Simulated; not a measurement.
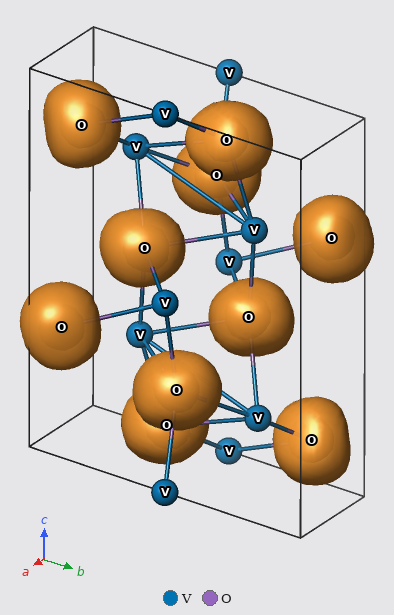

V$_{3}$O$_{5}$. Isosurface of the electron localisation function at 0.75 (orange), seen slightly off an axis. Only the valence region is drawn (cores and ρ < 0.01 e/Å³ removed). Sticks mark near contacts.

Space group P-1; a cell that goes back to a database of computed crystals (as listed there, or changed since), not necessarily the ambient phase; the SCF solution may not be the lowest one; the program warned that another magnetic order may lie lower; spin-polarised.

Method: DFT PBEsol, scalar-relativistic, plane waves, PAW.

Core electrons are frozen (PAW), and the valence fields are smoothed inside the atomic spheres.

Input

```
crystal:
  lattice:
    - [4.8530112051, 0.0161571873, 0.0191166243]
    - [-2.3658572745, 4.9468429335, -0.0540560143]
    - [-0.0505015644, -2.6509555439, 6.5389072803]
  atoms:
    - { symbol: V, position: [0.6195424535, 0.753904758, 0.2158337715], spin: 1.03 }
    - { symbol: V, position: [0.6284518759, 0.7415295422, 0.7101196048], spin: 1.13 }
    - { symbol: V, position: [0.3804575465, 0.246095242, 0.7841662285], spin: 1.03 }
    - { symbol: V, position: [0.3715481241, 0.2584704578, 0.2898803952], spin: 1.13 }
    - { symbol: V, position: [0.0, 0.5, 0.5], spin: -0.99 }
    - { symbol: V, position: [0.0, 0.5, 0.0], spin: 1.27 }
    - { symbol: O, position: [0.1852896151, 0.5002510341, 0.7500976257] }
    - { symbol: O, position: [0.8147103849, 0.4997489659, 0.2499023743] }
    - { symbol: O, position: [0.0421541654, 0.8909201562, 0.6618742817] }
    - { symbol: O, position: [0.344793465, 0.8877488194, 0.1598223309] }
    - { symbol: O, position: [0.9578458346, 0.1090798438, 0.3381257183] }
    - { symbol: O, position: [0.655206535, 0.1122511806, 0.8401776691] }
    - { symbol: O, position: [0.7403853111, 0.6666641971, 0.9443527678] }
    - { symbol: O, position: [0.4308683872, 0.6750832781, 0.4431366257] }
    - { symbol: O, position: [0.2596146889, 0.3333358029, 0.0556472322] }
    - { symbol: O, position: [0.5691316128, 0.3249167219, 0.5568633743] }
basis:
  ecutwfc: 420
kpoints:
  mp_grid: { grid: [8, 8, 6] }
hamiltonian:
  xc: pbesol
scf:
  occupations: { method: gaussian, width: 0.1 }
output:
  forces: true
  stress: true
  eigenvalues: true
  populations: true
  write_density: true
  write_potential: true
  elf: true
  volumetric_format: npy
magnetization:
  spin_polarized: true
relax:
  adjacent_minimum: "off"
  f_tol: 0.005
  max_steps: 80
  cell: { stress_tol: 0.05 }
```

Command:

```sh
dft run input.yaml --threads 4 --pin off --max-ram 10240MiB --backend cpu --events-out ev --progress --plain --runs-dir out
```

Below, planes, directions and counts refer to the conventional cell (a = 4.85 Å, b = 5.48 Å, c = 7.07 Å, α = 110.17°, β = 90.28°, γ = 115.46°).

The fields are those of the run's last geometry, not of the input's.

Q: Describe the localisation domains.

A: At this value the surface marks out ten regions wrapped around O (the valence shell of each), counted in one cell of 16 atoms. Regions shared between cells count once. Along the contacts the grid gives the following. V–O (1.82 Å): the ELF peaks at about 0.80 in the valence shell of O, 0.5 Å from its nucleus, and is about 0.20 at the midpoint: no shared electron pair shows on this line. V–V (2.69 Å): the ELF is about 0.15 at the midpoint: no localised pair shows between them.

Run time: the PBEsol cell relaxation behind this (16 atoms in its input) took 14 min on 4 threads of Intel Xeon Platinum 8488C (Sapphire Rapids), with a peak memory of 3.6 GiB. The host was shared with other jobs. The program was a development build.
